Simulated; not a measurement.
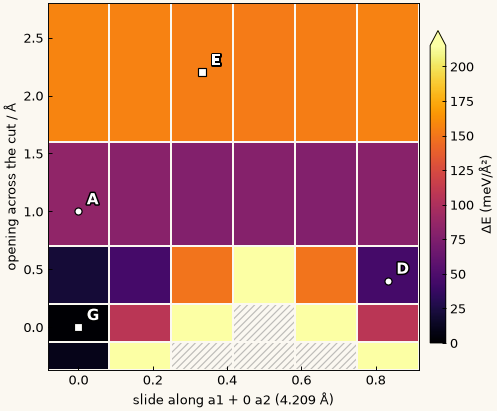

InGaAs₂ (P-4m2, No. 115; 8 atoms in the cell). Rigid slide and opening across a plane, one cut a cell; the plane is (0 0 1) of the conventional cell, and the faces at the cut hold Ga and As. Coordinates scanned: (1) slide along a1 + 0 a2 (4.209 Å); (2) opening across the cut. Nothing is relaxed (rigid halves). The scan uses a 6 × 5 grid; 17 points were computed and 9 follow by symmetry. At 4 points there is no value (left out of the scan, as a rule where atoms come close). Points are written as (first, second). All energies are given in meV/Å² relative to the lowest grid point. These are results of an electronic-structure code, DFT PBE, scalar-relativistic, plane waves, PAW, not measurements. Settings: cutoff 420 eV, k-mesh 9×9×4 in the order of the run's cell vectors, gaussian smearing 0.15 eV, no spin polarisation.

In the figure: one coloured cell a grid point, one colour for all values above the top of the scale, hatched blanks where no value was computed, lettered points.

Is E the lowest point of the computed grid?

No. E lies 154 meV/Å² above the lowest grid point, which is at (0.000, 0.00 Å).

Rank the lettered points by energy, lowest first.

G (0 meV/Å²), D (45 meV/Å²), A (84 meV/Å²), E (154 meV/Å²).

PAW datasets: the set soft_1.

Run time: the run behind this (8 atoms in its input) took 38 min on 2 threads of Arm Neoverse N1. Command: `dft run input.yaml --threads 2 --pin off --max-ram 4096MiB --backend cpu --events-out ev --progress --plain --runs-dir out`. The host was shared with other jobs. The program was a development build.
